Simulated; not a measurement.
**IrO₂: one change and its effect**

System: IrO₂ (24 atoms in the cell).
Method of run 1: DFT PBEsol, scalar-relativistic, plane waves, PAW, no spin polarisation.

The structure derives from a Materials Project entry. Text and figures count atoms from 1; the logs count them from 0 in places.

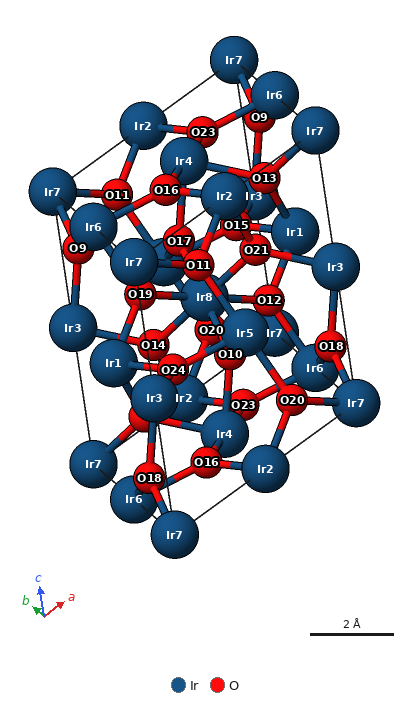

The input geometry (ball-and-stick view of the cell of the calculation, seen slightly off an axis; atoms are numbered from 1 in the order of the input). An atom can appear more than once, as a periodic image. Near neighbours in the periodic cell (some may lie outside the picture): Ir has 6 O at 1.99 Å; O has 3 Ir at 1.99 Å.

**Input, run 1**
```yaml
crystal:
  lattice:
    - [-4.8626811261, 4.8626811261, 0.0]
    - [0.0, 4.8626811261, -4.8626811261]
    - [-4.8626811261, 0.0, -4.8626811261]
  atoms:
    - { symbol: Ir, position: [0.0, 0.5, 0.5] }
    - { symbol: Ir, position: [0.5, 0.0, 0.0] }
    - { symbol: Ir, position: [0.0, 0.0, 0.5] }
    - { symbol: Ir, position: [0.5, 0.5, 0.0] }
    - { symbol: Ir, position: [0.5, 0.0, 0.5] }
    - { symbol: Ir, position: [0.0, 0.5, 0.0] }
    - { symbol: Ir, position: [0.0, 0.0, 0.0] }
    - { symbol: Ir, position: [0.5, 0.5, 0.5] }
    - { symbol: O, position: [0.0238328734, 0.8253890422, 0.8253890422] }
    - { symbol: O, position: [0.5238328734, 0.3253890422, 0.3253890422] }
    - { symbol: O, position: [0.3253890422, 0.0238328734, 0.8253890422] }
    - { symbol: O, position: [0.8253890422, 0.5238328734, 0.3253890422] }
    - { symbol: O, position: [0.8253890422, 0.3253890422, 0.8253890422] }
    - { symbol: O, position: [0.3253890422, 0.8253890422, 0.3253890422] }
    - { symbol: O, position: [0.8253890422, 0.8253890422, 0.5238328734] }
    - { symbol: O, position: [0.3253890422, 0.3253890422, 0.0238328734] }
    - { symbol: O, position: [0.4761671266, 0.6746109578, 0.6746109578] }
    - { symbol: O, position: [0.9761671266, 0.1746109578, 0.1746109578] }
    - { symbol: O, position: [0.1746109578, 0.4761671266, 0.6746109578] }
    - { symbol: O, position: [0.6746109578, 0.9761671266, 0.1746109578] }
    - { symbol: O, position: [0.6746109578, 0.1746109578, 0.6746109578] }
    - { symbol: O, position: [0.1746109578, 0.6746109578, 0.1746109578] }
    - { symbol: O, position: [0.6746109578, 0.6746109578, 0.9761671266] }
    - { symbol: O, position: [0.1746109578, 0.1746109578, 0.4761671266] }
basis:
  ecutwfc: 420
kpoints:
  mp_grid: { grid: [4, 4, 4], shift: [0.5, 0.5, 0.5] }
hamiltonian:
  xc: pbesol
scf:
  occupations: { method: fermi_dirac, width: 0.05 }
output:
  forces: true
  stress: true
  eigenvalues: true
```

Command:
```bash
dft run input.yaml --threads 4 --pin off --max-ram 9216MiB --backend cpu --events-out ev --progress --plain --runs-dir out
```

Hardware: 4 threads of Intel Xeon @ 2.50GHz (Skylake/Cascade Lake), 189 GiB of memory available, shared host.

**Output, shortened to warnings, some set-up lines, iterations and results (run 1)**
```
Warning: crystal.symmetry: narrowed to the stabiliser of the k-point mesh — unitary ops 48 → 12; excluded 36 operations that carry a point of the 4×4×4 mesh (shift [0.5, 0.5, 0.5]) off the mesh (the run samples exactly the mesh kpoints.mp_grid names, as under crystal.symmetry.detect: false, and its converged state has the mesh's symmetry, not the crystal's; ε∞, the Born charges and the force …
Basis set: ecut = 420 eV, 4573 PW (Γ), exchange–correlation on 96×96×96 points (8 copies of the dense FFT grid, shifted against one another)
Symmetry: 12 space group operations
k-points: 12 of 64
Initial density: superposition of atomic densities (neutral atoms: chi_scale 0, normalization atom), corrected by the library's trained network
[...]
SCF iter   1: F=—  HF=-103344.590433 eV  |F-HF|=—  |Δ(HF+E_count)|=         —  Δρ=2.34e-2  dr2=9.59e-1  ethr=1.77e-3  ⟨swp⟩=5.2  Hψ=5555  notcnv=0  defer=126
SCF iter   2: F=—  HF=-103344.406234 eV  |F-HF|=—  |Δ(HF+E_count)|=   1.84e-1  Δρ=9.75e-3  dr2=1.94e-1  ethr=4.13e-4  ⟨swp⟩=2.0  Hψ=2022  notcnv=0  defer=158
SCF iter   3: F=—  HF=-103344.364564 eV  |F-HF|=—  |Δ(HF+E_count)|=   4.17e-2  Δρ=1.49e-3  dr2=3.21e-3  ethr=8.35e-5  ⟨swp⟩=2.0  Hψ=2660  notcnv=0  defer=158
SCF iter   4: F=—  HF=-103344.364460 eV  |F-HF|=—  |Δ(HF+E_count)|=   1.05e-4  Δρ=1.88e-4  dr2=6.04e-5  ethr=1.38e-6  ⟨swp⟩=2.5  Hψ=2165  notcnv=0  defer=158
SCF iter   5: F=—  HF=-103344.363915 eV  |F-HF|=—  |Δ(HF+E_count)|=   5.45e-4  Δρ=5.46e-5  dr2=6.30e-6  ethr=2.60e-8  ⟨swp⟩=2.2  Hψ=2455  notcnv=0  defer=158
SCF iter   6: F=—  HF=-103344.363917 eV  |F-HF|=—  |Δ(HF+E_count)|=   2.49e-6  Δρ=1.57e-5  dr2=3.92e-7  ethr=2.72e-9  ⟨swp⟩=2.2  Hψ=2498  notcnv=0  defer=158
SCF iter   7: F=-103344.363917 eV  HF=-103344.363917 eV  |F-HF|=7.39e-8  |Δ(HF+E_count)|=   2.38e-8  Δρ=5.08e-6  dr2=9.89e-8  ethr=4.31e-11  ⟨swp⟩=10.4  Hψ=6673  notcnv=0
SCF 1 converged in 7 iterations: F = -103344.363917 eV  dr2 = 9.89e-8
SCF converged after 7 iterations
Free energy (F): -103344.363917 eV
Harris-Foulkes:  -103344.363917 eV  (|F-HF|=7.39e-8)
Internal energy: -103344.202765 eV  (E = F + TS)
E sigma→0 (E₀):  -103344.283341 eV
Entropy (-TS):   -0.161152 eV (-6.715 meV/atom)
Fermi energy:    16.569161 eV
--- Per-component energies (eV) ---
  E_band       = -1346.092311
  E_kinetic    = 7764.335880
  E_local      = -15145.122367  (includes V_loc(G=0)·N_el)
  E_nonlocal   = 1385.696465
  E_hartree    = 5478.384117
  E_xc         = -3277.531161
  E_vxc        = -3867.752274  (∫ρ·V_xc dr)
  E_paw        = -75143.410326  (= ΣΔE_a)
  E_vpaw       = -2440.068727  (= ΣTr[D̂ρ^β])
  E_aug_tail   = 0.040513  (compensation charges beyond the density's cutoff)
  E_ewald      = -24409.282770
  E_core_change = 2.686885  (= ΣΔE_core)
  E_smearing   = -0.161152  (= −TS)
  E_closure    = 0.000000  (closes the sum)
  Σ components = -103344.363917   (vs F -103344.363917, Δ=0.00e0)
--- Forces (eV/Å), atoms counted from 1 ---
  atom   1  Ir    -0.00000000    -0.00000000     0.00000000
  atom   2  Ir    -0.00000000    -0.00000000     0.00000000
  atom   3  Ir     0.00000000     0.00000000     0.00000000
  atom   4  Ir     0.00000000    -0.00000000     0.00000000
  atom   5  Ir    -0.00000000    -0.00000000     0.00000000
  atom   6  Ir    -0.00000000    -0.00000000     0.00000000
  atom   7  Ir    -0.00000000    -0.00000000    -0.00000000
  atom   8  Ir    -0.00000000    -0.00000000     0.00000000
  atom   9  O      0.00759396     0.00399249     0.02566034
  atom  10  O      0.00759396     0.00399249     0.02566034
  atom  11  O      0.02566034    -0.00759396    -0.00399249
  atom  12  O      0.02566034    -0.00759396    -0.00399249
  atom  13  O     -0.01389254     0.01389254    -0.01389254
  atom  14  O     -0.01389254     0.01389254    -0.01389254
  atom  15  O     -0.00399249    -0.02566034     0.00759396
  atom  16  O     -0.00399249    -0.02566034     0.00759396
  atom  17  O     -0.00759396    -0.00399249    -0.02566034
  atom  18  O     -0.00759396    -0.00399249    -0.02566034
  atom  19  O     -0.02566034     0.00759396     0.00399249
  atom  20  O     -0.02566034     0.00759396     0.00399249
  atom  21  O      0.01389254    -0.01389254     0.01389254
  atom  22  O      0.01389254    -0.01389254     0.01389254
  atom  23  O      0.00399249     0.02566034    -0.00759396
  atom  24  O      0.00399249     0.02566034    -0.00759396
  max |Σ_I F_I| component: 1.39e-17 eV/Å
--- Stress (GPa, compression-positive) ---
        0.028987      -0.049464       0.049460
       -0.049460       0.028987      -0.049464
        0.049464      -0.049460       0.028987
  P = ⅓ Tr σ = 0.0290 GPa (0.290 kbar)
```

For run 2 the input was changed thus:
```diff
-  occupations: { method: fermi_dirac, width: 0.05 }
+  occupations: { method: fermi_dirac, width: 0.0948 }
```

What does this change do to the results?

The energy of run 2 (smearing taken to zero) is 1.0 meV per atom lower, which measures how much it depends on this numerical setting. The pressure goes from 0.03 to 0.20 GPa. The free energy holds the term −TS of the smearing, so it falls as the width grows. The number of SCF iterations is the same.

**Output, shortened to warnings, some set-up lines, iterations and results (run 2)**
```
Warning: crystal.symmetry: narrowed to the stabiliser of the k-point mesh — unitary ops 48 → 12; excluded 36 operations that carry a point of the 4×4×4 mesh (shift [0.5, 0.5, 0.5]) off the mesh (the run samples exactly the mesh kpoints.mp_grid names, as under crystal.symmetry.detect: false, and its converged state has the mesh's symmetry, not the crystal's; ε∞, the Born charges and the force …
Basis set: ecut = 420 eV, 4573 PW (Γ), exchange–correlation on 96×96×96 points (8 copies of the dense FFT grid, shifted against one another)
Symmetry: 12 space group operations
k-points: 12 of 64
Initial density: superposition of atomic densities (neutral atoms: chi_scale 0, normalization atom), corrected by the library's trained network
[...]
SCF iter   1: F=—  HF=-103344.780013 eV  |F-HF|=—  |Δ(HF+E_count)|=         —  Δρ=2.33e-2  dr2=9.49e-1  ethr=1.77e-3  ⟨swp⟩=5.0  Hψ=5654  notcnv=0  defer=53
SCF iter   2: F=—  HF=-103344.597966 eV  |F-HF|=—  |Δ(HF+E_count)|=   1.82e-1  Δρ=9.73e-3  dr2=1.92e-1  ethr=4.09e-4  ⟨swp⟩=2.0  Hψ=2081  notcnv=0  defer=72
SCF iter   3: F=—  HF=-103344.556800 eV  |F-HF|=—  |Δ(HF+E_count)|=   4.12e-2  Δρ=1.48e-3  dr2=3.07e-3  ethr=8.27e-5  ⟨swp⟩=2.0  Hψ=2680  notcnv=0  defer=72
SCF iter   4: F=—  HF=-103344.556730 eV  |F-HF|=—  |Δ(HF+E_count)|=   6.97e-5  Δρ=1.82e-4  dr2=5.76e-5  ethr=1.32e-6  ⟨swp⟩=2.7  Hψ=2441  notcnv=0  defer=72
SCF iter   5: F=—  HF=-103344.556186 eV  |F-HF|=—  |Δ(HF+E_count)|=   5.45e-4  Δρ=5.09e-5  dr2=4.47e-6  ethr=2.48e-8  ⟨swp⟩=2.2  Hψ=2522  notcnv=0  defer=72
SCF iter   6: F=—  HF=-103344.556188 eV  |F-HF|=—  |Δ(HF+E_count)|=   2.60e-6  Δρ=1.03e-5  dr2=2.49e-7  ethr=1.93e-9  ⟨swp⟩=2.7  Hψ=2551  notcnv=0  defer=72
SCF iter   7: F=-103344.556188 eV  HF=-103344.556188 eV  |F-HF|=1.79e-8  |Δ(HF+E_count)|=   2.81e-8  Δρ=3.04e-6  dr2=3.04e-8  ethr=4.31e-11  ⟨swp⟩=10.3  Hψ=5742  notcnv=0
SCF 1 converged in 7 iterations: F = -103344.556188 eV  dr2 = 3.04e-8
SCF converged after 7 iterations
Free energy (F): -103344.556188 eV
Harris-Foulkes:  -103344.556188 eV  (|F-HF|=1.79e-8)
Internal energy: -103344.058165 eV  (E = F + TS)
E sigma→0 (E₀):  -103344.307177 eV
Entropy (-TS):   -0.498023 eV (-20.751 meV/atom)
Fermi energy:    16.572101 eV
--- Per-component energies (eV) ---
  E_band       = -1345.731373
  E_kinetic    = 7764.594127
  E_local      = -15145.520375  (includes V_loc(G=0)·N_el)
  E_nonlocal   = 1385.820495
  E_hartree    = 5478.612774
  E_xc         = -3277.527255
  E_vxc        = -3867.745732  (∫ρ·V_xc dr)
  E_paw        = -75143.482562  (= ΣΔE_a)
  E_vpaw       = -2440.153392  (= ΣTr[D̂ρ^β])
  E_aug_tail   = 0.040517  (compensation charges beyond the density's cutoff)
  E_ewald      = -24409.282770
  E_core_change = 2.686885  (= ΣΔE_core)
  E_smearing   = -0.498023  (= −TS)
  E_closure    = 0.000000  (closes the sum)
  Σ components = -103344.556188   (vs F -103344.556188, Δ=0.00e0)
--- Forces (eV/Å), atoms counted from 1 ---
  atom   1  Ir    -0.00000000    -0.00000000    -0.00000000
  atom   2  Ir    -0.00000000    -0.00000000     0.00000000
  atom   3  Ir     0.00000000    -0.00000000     0.00000000
  atom   4  Ir     0.00000000    -0.00000000     0.00000000
  atom   5  Ir     0.00000000    -0.00000000     0.00000000
  atom   6  Ir    -0.00000000    -0.00000000     0.00000000
  atom   7  Ir    -0.00000000    -0.00000000    -0.00000000
  atom   8  Ir    -0.00000000    -0.00000000    -0.00000000
  atom   9  O     -0.00370841     0.00879313     0.01595985
  atom  10  O     -0.00370841     0.00879313     0.01595985
  atom  11  O      0.01595985     0.00370841    -0.00879313
  atom  12  O      0.01595985     0.00370841    -0.00879313
  atom  13  O      0.00162984    -0.00162984     0.00162984
  atom  14  O      0.00162984    -0.00162984     0.00162984
  atom  15  O     -0.00879313    -0.01595985    -0.00370841
  atom  16  O     -0.00879313    -0.01595985    -0.00370841
  atom  17  O      0.00370841    -0.00879313    -0.01595985
  atom  18  O      0.00370841    -0.00879313    -0.01595985
  atom  19  O     -0.01595985    -0.00370841     0.00879313
  atom  20  O     -0.01595985    -0.00370841     0.00879313
  atom  21  O     -0.00162984     0.00162984    -0.00162984
  atom  22  O     -0.00162984     0.00162984    -0.00162984
  atom  23  O      0.00879313     0.01595985     0.00370841
  atom  24  O      0.00879313     0.01595985     0.00370841
  max |Σ_I F_I| component: 2.26e-17 eV/Å
--- Stress (GPa, compression-positive) ---
        0.196286      -0.009185       0.009183
       -0.009183       0.196286      -0.009185
        0.009185      -0.009183       0.196286
  P = ⅓ Tr σ = 0.1963 GPa (1.963 kbar)
```

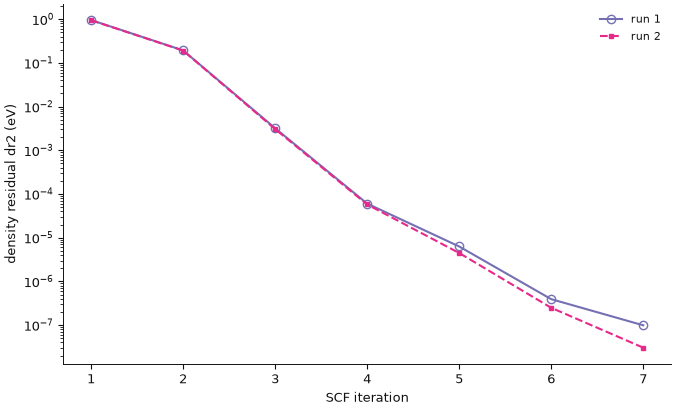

Convergence of the two runs: density residual dr2 against the SCF iteration. Run 1 takes 7 iterations in all, and run 2 takes 7.

**The two runs side by side**

| quantity | run 1 | run 2 |
| --- | --- | --- |
| outcome | converged | converged |
| free energy per atom (eV) | −4306.0152 | −4306.0232 |
| energy per atom, smearing taken to zero (eV) | −4306.0118 | −4306.0128 |
| gap on the mesh (eV) | 0.00 | 0.00 |
| pressure (GPa) | 0.03 | 0.20 |
| largest force (eV/Å) | 0.027 | 0.019 |
| SCF iterations | 7 | 7 |
| irreducible k-points | 12 | 12 |
| plane waves at Γ | 4573 | 4573 |
| wall time (shared host) | 11 s | 11 s |

For both runs: Warnings: the k-point mesh lowers the symmetry that the run can use. Spin–orbit coupling is left out, which matters for Ir.
